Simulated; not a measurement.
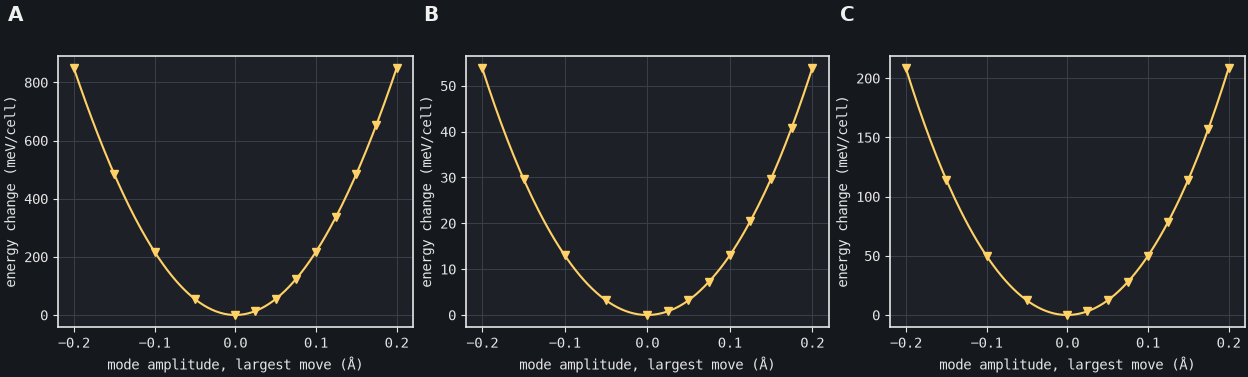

Each panel shows the energy change against mode amplitude for one of these solids: Al₃Ni₅, Cmmm (No. 65), 11.3 Å³/atom; AlGaAs₂, R3m (No. 160), 22.8 Å³/atom; TaN, P-6m2 (No. 187), 10.6 Å³/atom.

How it was computed, with an electronic-structure code: a normal mode of the cell frozen into a crystal at growing amplitude, by plane-wave density functional theory with PAW datasets, free energies less that of the undisturbed cell, pressure positive in compression; scalar-relativistic. Level: PBEsol, no spin polarisation.

Question: Which panel belongs to which solid?

Answer: A is TaN (energy change from 0.0 meV/cell to 848.4 meV/cell); B is AlGaAs₂ (energy change from 0.0 meV/cell to 53.8 meV/cell); C is Al₃Ni₅ (energy change from 0.0 meV/cell to 208.3 meV/cell).

For Al₃Ni₅, limits of the calculation: no spin polarisation, a magnetic state may lie lower.

For AlGaAs₂, limits of the calculation: reference crystal is not relaxed.

Timing: 27 of the runs behind this (PBEsol single point; inputs of 4 to 8 atoms) took 20 to 98 s of wall time each (median 23 s), on 1 to 2 threads of various AMD EPYC and Intel Xeon processors. The hosts were shared with other jobs. The program was a development build.
